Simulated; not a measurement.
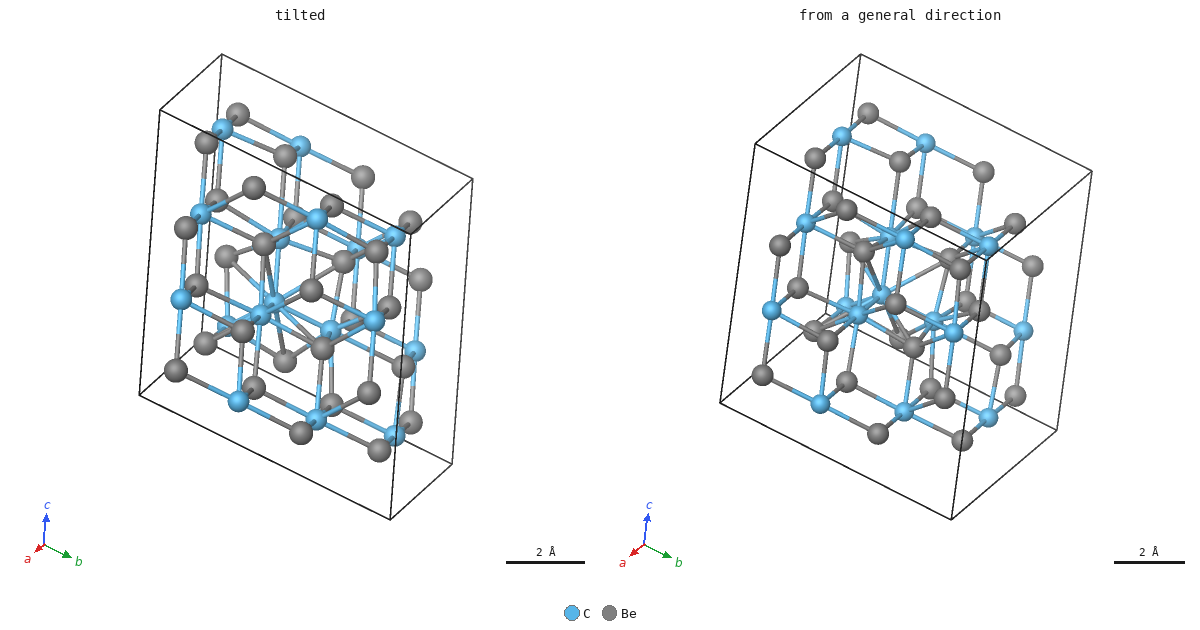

A ball-and-stick rendering, viewed slightly off an axis and from a general direction. One supercell is outlined, and atoms on its boundary appear in each equivalent place. The host is Be2C, in a cell of 48 sites, and the cell carries a charge of +2.

**Identify the point defect.**

Carbon on a beryllium site (an antisite). It is bonded to six Be and four C (about 2.2 Å to Be, 1.7 Å to C). Some metal-metal contacts may not be counted.

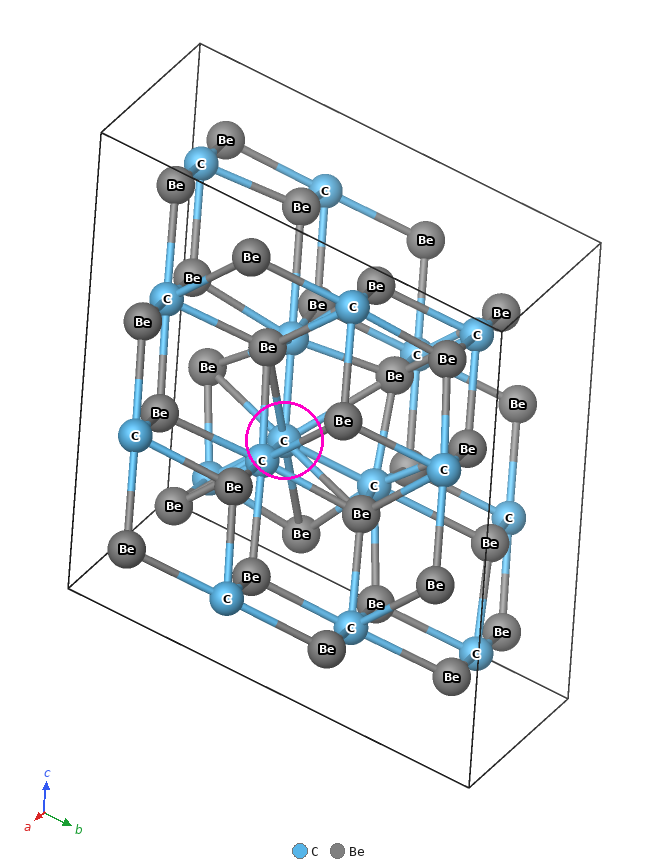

The same cell with a ring at the defect's site.

The atoms were relaxed in the host's cell with the program, DFT PBE, scalar-relativistic, plane waves, PAW.

The PBE relaxation behind this (48 atoms in its input) took 14 s of wall time on 4 threads of Arm Neoverse V1, with a peak memory of 0.69 GiB. The machine was shared, and the program was a development build.
